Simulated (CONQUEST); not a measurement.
# YSi₂: band-structure run

System: YSi₂ (6 atoms in the cell).
Method: Kohn-Sham DFT of a periodic cell, LDA, PseudoDojo NC LDA, no spin polarisation (CONQUEST 1.3).

The structure derives from an entry of the Crystallography Open Database. It belongs to a series of runs on one base structure; here: atoms moved at random by about 0.1 A.

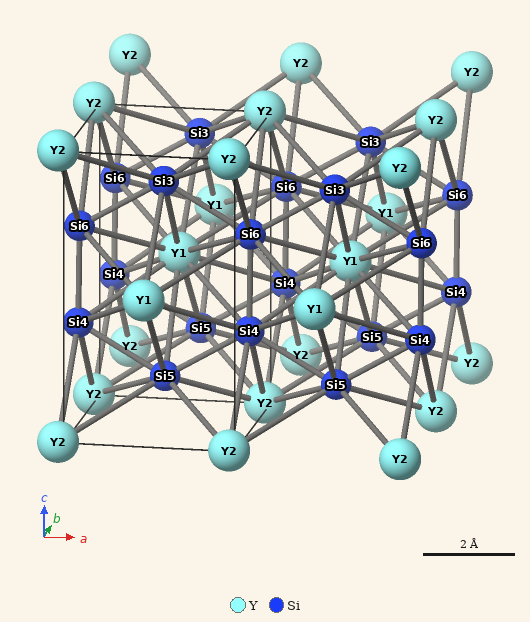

**Figure 1.** The input geometry (ball-and-stick view of the cell of the calculation, repeated 2 × 2 × 1, seen slightly off an axis; atoms are numbered from 1 in the order of the input).

## Key numbers

| quantity | value |
| --- | --- |
| outcome | converged |
| space group (tolerance 0.01 Å) | P1 (1) |
| electrons treated | 38 |
| Fermi energy of the self-consistent step | −6.260 eV |
| gap on the band path | 0.00 eV |
| hardware | 1 thread of Intel Xeon (Sapphire Rapids), 16 GiB of memory available, shared host |
| wall time | 7.8 s |
| peak memory | 0.45 GiB |

Points of doubt noted for this run: small atomic basis.

## Input file
```
IO.Title YSi2
IO.Coordinates coords.dat
IO.FractionalAtomicCoords T
IO.Iprint 2
IO.Iprint_init 1
General.NumberOfSpecies 2
General.PseudopotentialType hamann
AtomMove.TypeOfRun static
AtomMove.FullStress T
Grid.GridCutoff 120
DM.SolutionMethod diagon
Diag.MPMesh F
Diag.kT 0.00183747
minE.SCTolerance 1e-6
SC.MaxIters 100
minE.SelfConsistent F
General.LoadRho T
Diag.KspaceLines T
Diag.NumKptLines 12
Diag.NumKpts 6
IO.writeDOS T
%block ChemicalSpeciesLabel
1 88.910 Y
2 28.090 Si
%endblock
%block Diag.KpointLines
0.000000 0.000000 0.000000
0.500000 0.000000 0.000000
0.500000 0.000000 0.000000
0.500000 0.500000 0.000000
0.500000 0.500000 0.000000
0.000000 0.500000 0.000000
0.000000 0.500000 0.000000
0.000000 0.000000 0.000000
0.000000 0.000000 0.000000
0.000000 0.000000 0.500000
0.000000 0.000000 0.500000
0.500000 0.000000 0.500000
0.500000 0.000000 0.500000
0.500000 0.500000 0.500000
0.500000 0.500000 0.500000
0.000000 0.500000 0.500000
0.000000 0.500000 0.500000
0.000000 0.000000 0.500000
0.000000 0.500000 0.000000
0.000000 0.500000 0.500000
0.500000 0.000000 0.500000
0.500000 0.000000 0.000000
0.500000 0.500000 0.000000
0.500000 0.500000 0.500000
%endblock
```

Run as:
```bash
Conquest (self-consistent run, then this one in the same folder)
```

## What the program printed
```
Simulation cell dimensions:     7.2754 a0 x     7.8235 a0 x    12.6014 a0

      Atomic coordinates (a0)
         Atom         X         Y         Z  Species
            1    3.4266    7.6900    6.3735        1
            2    7.0643    7.6900    0.0728        1
            3    3.4933    3.9356   10.4665        2
            4    7.1310    3.9356    4.1658        2
            5    3.5544    3.8952    2.0563        2
            6    7.1921    3.8952    8.3570        2
    Using
        This calculation includes non-local pseudopotentials,
         with a maximum core radius of      8.83777598

    Job title: YSi2
    Job to be run: static calculation

    Ground state search:
      Support functions represented with PAO basis
      1:1 PAO to SF mapping
      Non-spin-polarised electrons
      Solving for the K matrix using diagonalisation
      Using Fermi-Dirac smearing

    Integration grid size:     36 x   40 x   64

    Integration grid spacing:  0.202 a0 x 0.196 a0 x 0.197 a0

    Number of species:  2
    --------------------------------------------------------
    |   #  mass (au)  Charge (e)  SF Rad (a0)  NSF  Label  |
    --------------------------------------------------------
    |   1     88.910      11.000        9.094   13  Y      |
    |   2     28.090       4.000        7.882    9  Si     |
    --------------------------------------------------------

    LibXC version:  6. 2. 2
    Using the LDA functional Slater exchange
    Using the LDA functional Perdew & Wang

           radial cut-off to be used is taken to be max PAO cut-off radius for this species:    8.837776

           greatest ang. mom. for making density from PAOs:  2

           radial cut-off to be used is taken to be max PAO cut-off radius for this species:    7.648730

           greatest ang. mom. for making density from PAOs:  2
    Minimum blocs/proc is     1440. Maximum blocs/proc is     1440
    set_atom_dens: In set_atomic_density, electrons :      38.000000000000
 matrix_size & matrix_size_padH =           62          62

    Screened ion int: energy:     -68.693275132961 Ha

          Harris-Foulkes Energy            :       -98.800446093195632 Ha
          GroundState Energy (E-(1/2)TS)   :       -98.800804742911453 Ha
          Free Energy (E-TS)               :       -98.801163392627288 Ha
          DFT Total Energy                 :       -98.825458387490542 Ha
          Total number of electrons        :        38.000076767919701
      | Number of electrons      =        38.000077
      |* band energy as 2Tr[K.H] =       -29.259894762254888 Ha
      |  screened ion-ion energy =       -68.693275132961404 Ha
      |  Ha correction           =         0.565096641782289 Ha
      |  XC correction           =        -1.412372839761638 Ha
      | GS Energy as E-(1/2)TS   =       -98.800804742911453 Ha
      | Free Energy as E-TS      =       -98.801163392627288 Ha
      |* Harris-Foulkes energy   =       -98.800446093195632 Ha
      |* DFT total energy        =       -98.825458387490542 Ha
      |  estimated accuracy      =         0.025012294294910 Ha
    get_E_and_F: Change in energy during last step of electronic optimisation:  0.00000E+00

    BIBLIOGRAPHY: Please consider citing the following references in the conquest.bib file

    CONQUEST:         Bowler2002pt, Miyazaki2004, Nakata2020
    Basis:            Bowler2019
    DM:               Bowler:2006xr
    Pseudopotentials: Hamann2013, Bowler2019
    XC references from LibXC:
      P. A. M. Dirac.,  Math. Proc. Cambridge Philos. Soc. 26, 376 (1930)
```
